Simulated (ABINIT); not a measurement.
Run report: CoO, projected density-of-states run (part 1 of 3)

CoO (R3m, 2 atoms in the cell), computed with Kohn-Sham DFT of a periodic cell, LDA, DFT+U, JTH PAW PBE v2.0, spin-polarised (ABINIT 10.8.3).

The structure derives from a Materials Project entry.

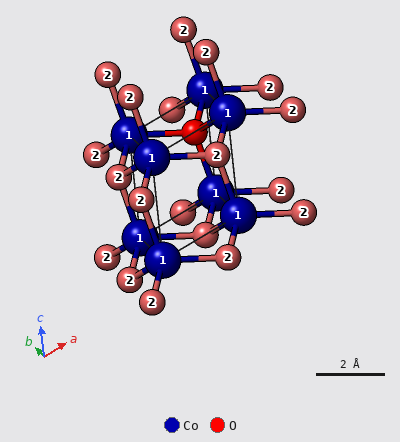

Figure 1. The structure as given in the input (ball-and-stick view of the cell of the calculation, seen slightly off an axis; neighbours outside the cell are drawn fainter; atoms are numbered from 1 in the order of the input). Near neighbours in the crystal (not all of them lie inside the picture): Co has 4 O at 1.91 to 1.96 Å; O has 4 Co at 1.91 to 1.96 Å.

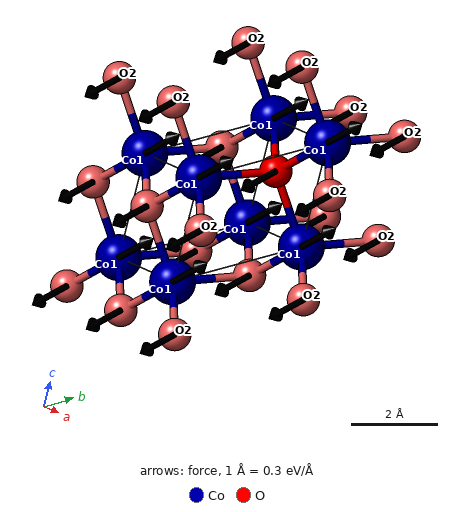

Figure 2. Forces on the atoms as black arrows (ball-and-stick view of the cell of the calculation, seen slightly off an axis; neighbours outside the cell are drawn fainter; atoms are numbered from 1 in the order of the input). The largest act on Co1 (0.39 eV/Å); O2 (0.39 eV/Å). The geometry is not a stationary point of this energy.

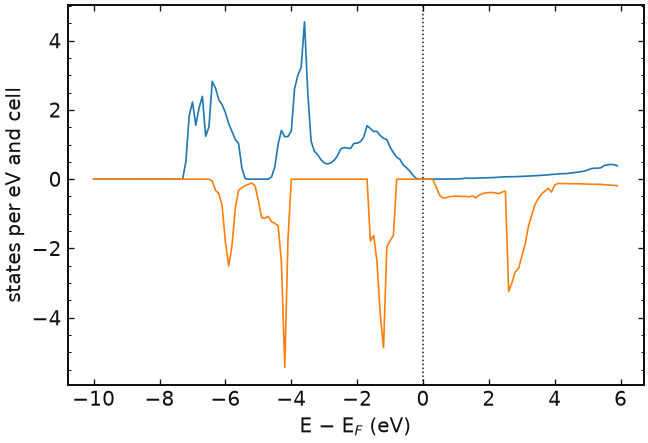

Figure 3. Density of states from the levels on the mesh of the run, whose fine structure reflects that mesh, with energies from the Fermi level of the run (spin down drawn downwards). At the top of the window the curve may fall because the computed bands end.

These pictures come from the run below.

Input file:
```
ndtset 2

pp_dirpath "./"
pseudos "Co.GGA_PBE-JTH.xml, O.GGA_PBE-JTH.xml"

acell 3.16379267 3.16379267 3.16379267 Angstrom
rprim
     0.5064237796     0.2923839055     0.8112007195
    -0.5064237796     0.2923839055     0.8112007195
     0.0000000000    -0.5847678109     0.8112007195
ntypat 2
znucl 27 8
natom 2
typat 1 2
xred
     0.9989783200     0.9989783200     0.9989783200
     0.7510210300     0.7510210300     0.7510210300

ecut 26.0
pawecutdg 48.0

ixc 7

occopt 3
tsmear 0.05 eV

nsppol 2
spinat
     0.0000000000     0.0000000000     2.0000000000
     0.0000000000     0.0000000000     0.0000000000

usepawu 1
lpawu 2 -1
upawu 4.0 0.0 eV
jpawu 0.0 0.0 eV

nstep 100

iomode 3
prtwf 0
prteig 0
prtebands 0
enunit 2
prtden1 1

kptopt1 1
ngkpt1 6 6 6
nshiftk1 1
shiftk1 0.0 0.0 0.0
nband1 16
tolvrs1 1.0e-9

iscf2 -3
getden2 1
nband2 20
nbdbuf2 4
tolwfr2 1.0e-10
kptopt2 1
ngkpt2 8 8 8
nshiftk2 1
shiftk2 0.0 0.0 0.0
prtdos2 3
dosdeltae2 0.02 eV
natsph 2
iatsph 1 2
```

Run as:
```bash
abinit run.abi > log 2>&1
```

Log:
```
.Version 10.8.3 of ABINIT
 DATASET    1 : space group R3 m (#160); Bravais hR (rhombohedral)
================================================================================
 Values of the parameters that define the memory need for DATASET  1.
     intxc =       0    ionmov =       0      iscf =      17    lmnmax =      18
     lnmax =       6     mgfft =      30  mpssoang =       3    mqgrid =    3001
     natom =       2  nloc_mem =       2    nspden =       2   nspinor =       1
    nsppol =       2      nsym =       6    n1xccc =       1    ntypat =       2
    occopt =       3   xclevel =       1
       mpw =         983          nfft =       27000          nkpt =          32
 PAW method is used; the additional fine FFT grid is defined by:
   mgfftf=        40    nfftf =     64000
================================================================================
================================================================================

 DATASET    2 : space group R3 m (#160); Bravais hR (rhombohedral)
================================================================================
 Values of the parameters that define the memory need for DATASET  2.
     intxc =       0    ionmov =       0      iscf =      -3    lmnmax =      18
     lnmax =       6     mgfft =      30  mpssoang =       3    mqgrid =    3001
     natom =       2  nloc_mem =       2    nspden =       2   nspinor =       1
    nsppol =       2      nsym =       6    n1xccc =       1    ntypat =       2
    occopt =       3   xclevel =       1
       mpw =         987          nfft =       27000          nkpt =          65
 PAW method is used; the additional fine FFT grid is defined by:
   mgfftf=        40    nfftf =     64000
================================================================================
================================================================================

--------------------------------------------------------------------------------
------------- Echo of variables that govern the present computation ------------
--------------------------------------------------------------------------------
 -outvars: echo values of preprocessed input variables --------
            acell      5.9787016655E+00  5.9787016655E+00  5.9787016655E+00 Bohr
              amu      5.89332000E+01  1.59994000E+01
        dosdeltae1     0.00000000E+00 Hartree
        dosdeltae2     7.34986444E-04 Hartree
             ecut      2.60000000E+01 Hartree
           enunit           2
           getden1          0
           getden2          1
           iatsph2       1    2
             iscf1         17
             iscf2         -3
                       outvar_i_n : Printing only first  50 k-points.
              ixc           7
           jdtset        1    2
                       outvar_i_n : Printing only first  50 k-points.
         kptrlatt1       6    0    0      0    6    0      0    0    6
         kptrlatt2       8    0    0      0    8    0      0    0    8
          kptrlen1     3.58722100E+01
          kptrlen2     4.78296133E+01
            lpawu           2      -1
            natom           2
           natsph2       2
            nband1         16
            nband2         20
           nbdbuf1          0
           nbdbuf2          4
           ndtset           2
            ngfft          30      30      30
          ngfftdg          40      40      40
             nkpt1         32
             nkpt2         65
           nspden           2
           nsppol           2
            nstep         100
             nsym           6
           ntypat           2
                       prtocc : prtvol=0, do not print more k-points.
                       1.000000  1.000000  1.000000  1.000000  1.000000  1.000000
                       1.000000  1.000000  1.000000  1.000000  1.000000  1.000000
                       0.000000  0.000000  0.000000  0.000000  0.000000  0.000000
                       0.000000  0.000000
                       1.000000  1.000000  1.000000  1.000000  1.000000  1.000000
                       1.000000  1.000000  1.000000  1.000000  1.000000  1.000000
                       0.000000  0.000000  0.000000  0.000000  0.000000  0.000000
                       0.000000  0.000000
                       1.000000  1.000000  1.000000  1.000000  1.000000  1.000000
                       1.000000  1.000000  1.000000  1.000000  1.000000  1.000000
                       0.000000  0.000000  0.000000  0.000000  0.000000  0.000000
                       0.000000  0.000000
                       1.000000  1.000000  1.000000  1.000000  1.000000  1.000000
                       1.000000  1.000000  1.000000  1.000000  1.000000  1.000000
                       0.000000  0.000000  0.000000  0.000000  0.000000  0.000000
                       0.000000  0.000000
                       1.000000  1.000000  1.000000  1.000000  1.000000  1.000000
                       1.000000  1.000000  1.000000  1.000000  1.000000  1.000000
                       0.000000  0.000000  0.000000  0.000000  0.000000  0.000000
                       0.000000  0.000000
                       1.000000  1.000000  1.000000  1.000000  1.000000  1.000000
                       1.000000  1.000000  1.000000  1.000000  1.000000  1.000000
                       0.000000  0.000000  0.000000  0.000000  0.000000  0.000000
                       0.000000  0.000000
                       1.000000  1.000000  1.000000  1.000000  1.000000  1.000000
                       1.000000  1.000000  1.000000  1.000000  1.000000  1.000000
                       0.000000  0.000000  0.000000  0.000000  0.000000  0.000000
                       0.000000  0.000000
                       1.000000  1.000000  1.000000  1.000000  1.000000  1.000000
                       1.000000  1.000000  1.000000  1.000000  1.000000  1.000000
                       0.000000  0.000000  0.000000  0.000000  0.000000  0.000000
                       0.000000  0.000000
                       1.000000  1.000000  1.000000  1.000000  1.000000  1.000000
                       1.000000  1.000000  1.000000  1.000000  1.000000  1.000000
                       0.000000  0.000000  0.000000  0.000000  0.000000  0.000000
                       0.000000  0.000000
                       1.000000  1.000000  1.000000  1.000000  1.000000  1.000000
                       1.000000  1.000000  1.000000  1.000000  1.000000  1.000000
                       0.000000  0.000000  0.000000  0.000000  0.000000  0.000000
                       0.000000  0.000000
                       1.000000  1.000000  1.000000  1.000000  1.000000  1.000000
                       1.000000  1.000000  1.000000  1.000000  1.000000  1.000000
                       0.000000  0.000000  0.000000  0.000000  0.000000  0.000000
                       0.000000  0.000000
                       1.000000  1.000000  1.000000  1.000000  1.000000  1.000000
                       1.000000  1.000000  1.000000  1.000000  1.000000  1.000000
                       0.000000  0.000000  0.000000  0.000000  0.000000  0.000000
                       0.000000  0.000000
                       1.000000  1.000000  1.000000  1.000000  1.000000  1.000000
                       1.000000  1.000000  1.000000  1.000000  1.000000  1.000000
                       0.000000  0.000000  0.000000  0.000000  0.000000  0.000000
                       0.000000  0.000000
                       1.000000  1.000000  1.000000  1.000000  1.000000  1.000000
                       1.000000  1.000000  1.000000  1.000000  1.000000  1.000000
                       0.000000  0.000000  0.000000  0.000000  0.000000  0.000000
                       0.000000  0.000000
                       1.000000  1.000000  1.000000  1.000000  1.000000  1.000000
                       1.000000  1.000000  1.000000  1.000000  1.000000  1.000000
                       0.000000  0.000000  0.000000  0.000000  0.000000  0.000000
                       0.000000  0.000000
                       1.000000  1.000000  1.000000  1.000000  1.000000  1.000000
                       1.000000  1.000000  1.000000  1.000000  1.000000  0.000000
                       0.000000  0.000000  0.000000  0.000000  0.000000  0.000000
                       0.000000  0.000000
                       1.000000  1.000000  1.000000  1.000000  1.000000  1.000000
                       1.000000  1.000000  1.000000  1.000000  1.000000  0.000000
                       0.000000  0.000000  0.000000  0.000000  0.000000  0.000000
                       0.000000  0.000000
                       1.000000  1.000000  1.000000  1.000000  1.000000  1.000000
                       1.000000  1.000000  1.000000  1.000000  1.000000  0.000000
                       0.000000  0.000000  0.000000  0.000000  0.000000  0.000000
                       0.000000  0.000000
                       1.000000  1.000000  1.000000  1.000000  1.000000  1.000000
                       1.000000  1.000000  1.000000  1.000000  1.000000  0.000000
                       0.000000  0.000000  0.000000  0.000000  0.000000  0.000000
                       0.000000  0.000000
                       1.000000  1.000000  1.000000  1.000000  1.000000  1.000000
                       1.000000  1.000000  1.000000  1.000000  1.000000  0.000000
                       0.000000  0.000000  0.000000  0.000000  0.000000  0.000000
                       0.000000  0.000000
                       1.000000  1.000000  1.000000  1.000000  1.000000  1.000000
                       1.000000  1.000000  1.000000  1.000000  1.000000  0.000000
                       0.000000  0.000000  0.000000  0.000000  0.000000  0.000000
                       0.000000  0.000000
                       1.000000  1.000000  1.000000  1.000000  1.000000  1.000000
                       1.000000  1.000000  1.000000  1.000000  1.000000  0.000000
                       0.000000  0.000000  0.000000  0.000000  0.000000  0.000000
                       0.000000  0.000000
                       1.000000  1.000000  1.000000  1.000000  1.000000  1.000000
                       1.000000  1.000000  1.000000  1.000000  1.000000  0.000000
                       0.000000  0.000000  0.000000  0.000000  0.000000  0.000000
                       0.000000  0.000000
                       1.000000  1.000000  1.000000  1.000000  1.000000  1.000000
                       1.000000  1.000000  1.000000  1.000000  1.000000  0.000000
                       0.000000  0.000000  0.000000  0.000000  0.000000  0.000000
                       0.000000  0.000000
                       1.000000  1.000000  1.000000  1.000000  1.000000  1.000000
                       1.000000  1.000000  1.000000  1.000000  1.000000  0.000000
                       0.000000  0.000000  0.000000  0.000000  0.000000  0.000000
                       0.000000  0.000000
                       1.000000  1.000000  1.000000  1.000000  1.000000  1.000000
                       1.000000  1.000000  1.000000  1.000000  1.000000  0.000000
                       0.000000  0.000000  0.000000  0.000000  0.000000  0.000000
                       0.000000  0.000000
                       1.000000  1.000000  1.000000  1.000000  1.000000  1.000000
                       1.000000  1.000000  1.000000  1.000000  1.000000  0.000000
                       0.000000  0.000000  0.000000  0.000000  0.000000  0.000000
                       0.000000  0.000000
                       1.000000  1.000000  1.000000  1.000000  1.000000  1.000000
                       1.000000  1.000000  1.000000  1.000000  1.000000  0.000000
                       0.000000  0.000000  0.000000  0.000000  0.000000  0.000000
                       0.000000  0.000000
                       1.000000  1.000000  1.000000  1.000000  1.000000  1.000000
                       1.000000  1.000000  1.000000  1.000000  1.000000  0.000000
                       0.000000  0.000000  0.000000  0.000000  0.000000  0.000000
                       0.000000  0.000000
                       1.000000  1.000000  1.000000  1.000000  1.000000  1.000000
                       1.000000  1.000000  1.000000  1.000000  1.000000  0.000000
                       0.000000  0.000000  0.000000  0.000000  0.000000  0.000000
                       0.000000  0.000000
                       1.000000  1.000000  1.000000  1.000000  1.000000  1.000000
                       1.000000  1.000000  1.000000  1.000000  1.000000  0.000000
                       0.000000  0.000000  0.000000  0.000000  0.000000  0.000000
                       0.000000  0.000000
                       1.000000  1.000000  1.000000  1.000000  1.000000  1.000000
                       1.000000  1.000000  1.000000  1.000000  1.000000  0.000000
                       0.000000  0.000000  0.000000  0.000000  0.000000  0.000000
                       0.000000  0.000000
                       1.000000  1.000000  1.000000  1.000000  1.000000  1.000000
                       1.000000  1.000000  1.000000  1.000000  1.000000  0.000000
                       0.000000  0.000000  0.000000  0.000000  0.000000  0.000000
                       0.000000  0.000000
                       1.000000  1.000000  1.000000  1.000000  1.000000  1.000000
                       1.000000  1.000000  1.000000  1.000000  1.000000  0.000000
                       0.000000  0.000000  0.000000  0.000000  0.000000  0.000000
                       0.000000  0.000000
                       1.000000  1.000000  1.000000  1.000000  1.000000  1.000000
```
